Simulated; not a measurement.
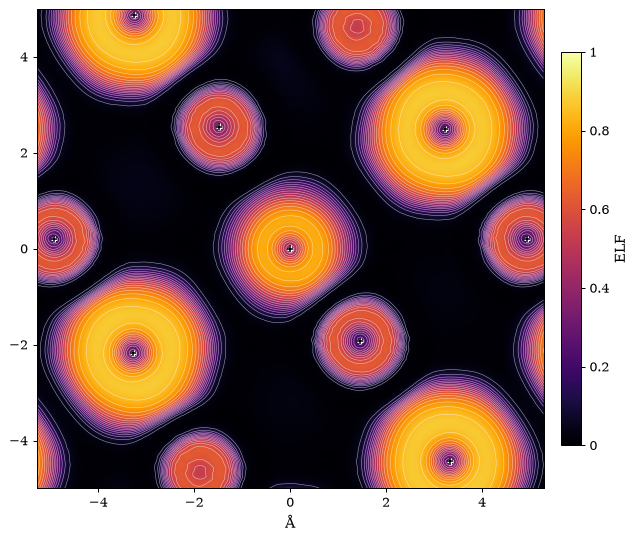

The electron localisation function on a plane through atoms (crosses mark nuclei in the plane).

Theory: DFT PBE, scalar-relativistic, plane waves, PAW.

Candidates:
A. Na₈Cl₇F (cell with a defect), a = 9.86 Å, b = 9.86 Å, c = 9.86 Å, α = 109.47°, β = 109.47°, γ = 109.47°. 
B. InAgSe₂, a = 6.19 Å, b = 6.19 Å, c = 12.07 Å, α = 90.00°, β = 90.00°, γ = 90.00°. Space group I-42d.

Which candidate gave the map?

Answer. Candidate A: Na₈Cl₇F on the (101̄) plane of the calculation cell, which holds Na, Cl and F. Na–F (2.42 Å): the ELF is about 0.05 at the midpoint; a closed-shell, largely ionic contact.

Of two timed runs behind this (inputs of 8 to 32 atoms), the shorter took 1.7 min of wall time and the longer 5.4 min, on 4 to 8 threads of Arm Neoverse N1 or Arm Neoverse V1. The hosts were shared, and the program was a development build.
